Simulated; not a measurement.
## A series of single points on PtSe$_{2}$

System: PtSe$_{2}$ (C2/m, 3 atoms in the cell).
Method: DFT LDA+D3(BJ), scalar-relativistic, plane waves, PAW, PAW set soft_1, no spin polarisation.

The 5 runs differ only in the geometry, by a shift of atoms along one path in a fixed cell. The shift s is measured from run 3: Se2 moves along the Cartesian direction (0.00, 1.00, 0.00), and Se3 with it in fixed proportion. The structure derives from an entry of the Crystallography Open Database.

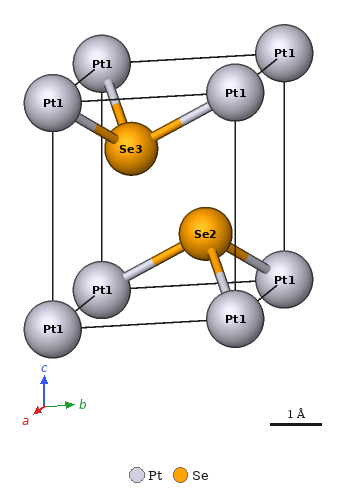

Figure 1. The structure of run 3 (ball-and-stick view of the cell of the calculation, seen slightly off an axis; atoms are numbered from 1 in the order of the input).

**Input of run 3**
```yaml
crystal:
  lattice:
    - [3.7150659741, 0.0, 0.0]
    - [-1.8575329871, 3.2173415103, 0.0]
    - [0.0, 0.0, 4.5588344719]
  atoms:
    - { symbol: Pt, position: [0.0, 0.0, 0.0] }
    - { symbol: Se, position: [0.3289352923, 0.6578705846, 0.274978214] }
    - { symbol: Se, position: [0.6710647077, 0.3421294154, 0.725021786] }
basis:
  ecutwfc: 420
kpoints:
  mp_grid: { grid: [12, 12, 10] }
hamiltonian:
  xc: lda
  pseudopotentials: { kind: paw, paw: { folder: soft_1 } }
  dispersion: d3bj
scf:
  occupations: { method: gaussian, width: 0.15 }
output:
  forces: true
  stress: true
  eigenvalues: true
```

Command:
```bash
dft run input.yaml --threads 1 --pin off --max-ram 2048MiB --backend cpu --events-out ev --progress --plain --runs-dir out
```

Lattice vectors (Å) and fractional positions of run 3:
```
   3.715066    0.000000    0.000000
  -1.857533    3.217342    0.000000
   0.000000    0.000000    4.558834
Pt  0.000000  0.000000  0.000000
Se  0.328935  0.657871  0.274978
Se  0.671065  0.342129  0.725022
```

Run 4 differs from it as follows:
```diff
-    - { symbol: Se, position: [0.3289352923, 0.6578705846, 0.274978214] }
-    - { symbol: Se, position: [0.6710647077, 0.3421294154, 0.725021786] }
+    - { symbol: Se, position: [0.3377313744, 0.6754627487, 0.274978214] }
+    - { symbol: Se, position: [0.6622686256, 0.3245372513, 0.725021786] }
```

**Results, with one run withheld**

| run | shift s of Se2 (Å) | free energy per atom, from the lowest run given (meV) | pressure (GPa) | force along the path (eV/Å) |
| --- | --- | --- | --- | --- |
| 1 | −0.0567 | 19.36 | 0.83 | 1.577 |
| 2 | −0.0284 | 7.13 | 0.38 | 1.020 |
| 3 | 0.0000 | 0.00 | 0.11 | 0.491 |
| 4 | 0.0566 | ? | ? | ? |
| 5 | 0.0850 | 5.80 | 0.37 | −0.815 |

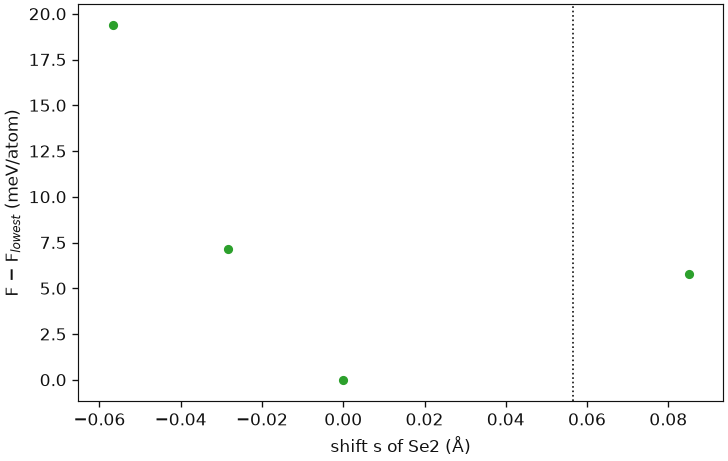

Figure 2. Free energy per atom of the runs given; the dotted line marks run 4.

What should run 4 give?

A quadratic polynomial in the coordinate, fitted to the 4 runs given, misses them by at most 0.15 meV per atom. With x = s − 0.0000, it reads F = −0.10075 − 177.42 x + 2905.4 x² (meV per atom). At run 4 it gives −0.84 meV per atom, and the run itself gives −0.17. The slope of the fit gives a force −dF/ds of −0.454 eV/Å along the path (summed over the atoms that move), and the printed forces give −0.437 eV/Å. The fit has its minimum at s = 0.0305 Å. So low a polynomial doesn't follow these energies more closely.

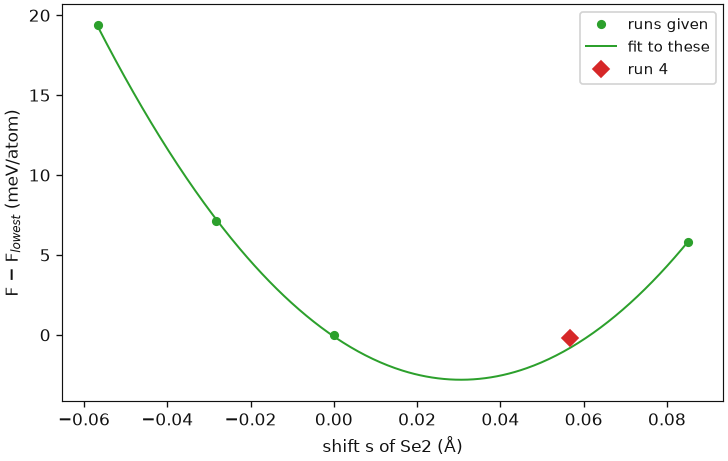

Figure 3. The fit and the withheld run.

**Output, shortened to warnings, some set-up lines, iterations and results (run 4)**
```
Warning: [file] the record states the generating functional pbe (its physics header spells it `PBE`), which answers neither for hamiltonian.xc's functional nor for the lda family's — results may be inconsistent (PPs are generated against a specific XC)
Warning: [file] the record states the generating functional pbe (its physics header spells it `PBE`), which answers neither for hamiltonian.xc's functional nor for the lda family's — results may be inconsistent (PPs are generated against a specific XC)
Warning: the engine holds no damping parameters fitted to this dispersion correction and functional, so the run takes those fitted to pbe (hamiltonian.dispersion, under Limitations)
Basis set: ecut = 420 eV, 1059 PW (Γ)
Symmetry: 4 space group operations
k-points: 398 of 1440
Initial density: superposition of atomic densities (chi_scale 0.1, normalization cell, long waves kept (reshape's long-wave potential 0.00 eV rms))
[...]
SCF iter   1: F=—  HF=-23015.857863 eV  |F-HF|=—  |Δ(HF+E_count)|=         —  Δρ=5.13e-2  dr2=7.00e-1  ethr=3.10e-3  ⟨swp⟩=5.0  Hψ=43707  notcnv=0
SCF iter   2: F=—  HF=-23015.696933 eV  |F-HF|=—  |Δ(HF+E_count)|=   1.61e-1  Δρ=2.51e-2  dr2=1.94e-1  ethr=1.40e-3  ⟨swp⟩=2.0  Hψ=16842  notcnv=0  defer=224
SCF iter   3: F=—  HF=-23015.647824 eV  |F-HF|=—  |Δ(HF+E_count)|=   4.91e-2  Δρ=8.47e-3  dr2=3.47e-2  ethr=3.88e-4  ⟨swp⟩=2.0  Hψ=13545  notcnv=0  defer=224
SCF iter   4: F=—  HF=-23015.638620 eV  |F-HF|=—  |Δ(HF+E_count)|=   9.20e-3  Δρ=1.39e-3  dr2=2.35e-3  ethr=6.93e-5  ⟨swp⟩=3.0  Hψ=21787  notcnv=0  defer=224
SCF iter   5: F=—  HF=-23015.637944 eV  |F-HF|=—  |Δ(HF+E_count)|=   6.75e-4  Δρ=8.06e-4  dr2=5.87e-4  ethr=4.69e-6  ⟨swp⟩=2.0  Hψ=20073  notcnv=0  defer=224
SCF iter   6: F=—  HF=-23015.637748 eV  |F-HF|=—  |Δ(HF+E_count)|=   1.96e-4  Δρ=2.39e-4  dr2=5.87e-5  ethr=1.17e-6  ⟨swp⟩=2.0  Hψ=20052  notcnv=0  defer=224
SCF iter   7: F=—  HF=-23015.637741 eV  |F-HF|=—  |Δ(HF+E_count)|=   7.54e-6  Δρ=4.57e-5  dr2=1.85e-6  ethr=1.17e-7  ⟨swp⟩=2.0  Hψ=15557  notcnv=0  defer=224
SCF iter   8: F=—  HF=-23015.637740 eV  |F-HF|=—  |Δ(HF+E_count)|=   3.12e-7  Δρ=1.94e-5  dr2=3.29e-7  ethr=3.70e-9  ⟨swp⟩=2.0  Hψ=20605  notcnv=0  defer=224
SCF iter   9: F=-23015.637740 eV  HF=-23015.637740 eV  |F-HF|=4.26e-9  |Δ(HF+E_count)|=   7.06e-8  Δρ=6.93e-6  dr2=2.22e-8  ethr=2.00e-10  ⟨swp⟩=7.2  Hψ=53066  notcnv=0
SCF 1 converged in 9 iterations: F = -23015.637740 eV  dr2 = 2.22e-8
SCF converged after 9 iterations
Free energy (F): -23015.637740 eV
Harris-Foulkes:  -23015.637740 eV  (|F-HF|=4.26e-9)
Internal energy: -23015.629050 eV  (E = F + TS)
E sigma→0 (E₀):  -23015.633395 eV
Entropy (-TS):   -0.008690 eV (-2.897 meV/atom)
Fermi energy:    14.706987 eV
--- Per-component energies (eV) ---
  E_band       = -897.018328
  E_kinetic    = 823.458113
  E_local      = -6512.394296  (includes V_loc(G=0)·N_el)
  E_nonlocal   = -488.350131
  E_hartree    = 3225.265618
  E_xc         = -403.085528
  E_vxc        = -455.547884  (∫ρ·V_xc dr)
  E_paw        = -13299.543814  (= ΣΔE_a)
  E_vpaw       = -714.711944  (= ΣTr[D̂ρ^β])
  E_aug_tail   = 0.000380  (compensation charges beyond the density's cutoff)
  E_ewald      = -6364.270722
  E_disp       = -1.607298  (pairwise vdW)
  E_core_change = 4.898628  (= ΣΔE_core)
  E_smearing   = -0.008690  (= −TS)
  E_closure    = -0.000000  (closes the sum)
  Σ components = -23015.637740   (vs F -23015.637740, Δ=0.00e0)
--- Forces (eV/Å), atoms counted from 1 ---
  atom   1  Pt    -0.00000000     0.00000000     0.00000000
  atom   2  Se     0.00000000    -0.21863360     0.00635643
  atom   3  Se    -0.00000000     0.21863360    -0.00635643
  max |Σ_I F_I| component: 0.00e0 eV/Å
--- Stress (GPa, compression-positive) ---
        0.737693       0.000000       0.000000
        0.000000      -0.542360      -1.198905
        0.000000      -1.198906       0.141719
  P = ⅓ Tr σ = 0.1124 GPa (1.124 kbar)
```

Notes on the run: the PAW datasets were made with another functional; the dispersion correction has no parameters fitted for this combination and takes those fitted for PBE. Spin–orbit coupling is left out, which matters for Pt.

Timing: 5 timed runs behind this (LDA+D3(BJ) single point; inputs of 3 atoms) needed 35 to 37 s of wall time each (median 35 s), on one thread of Arm Neoverse V1. The hosts were shared, and the program was a development build.
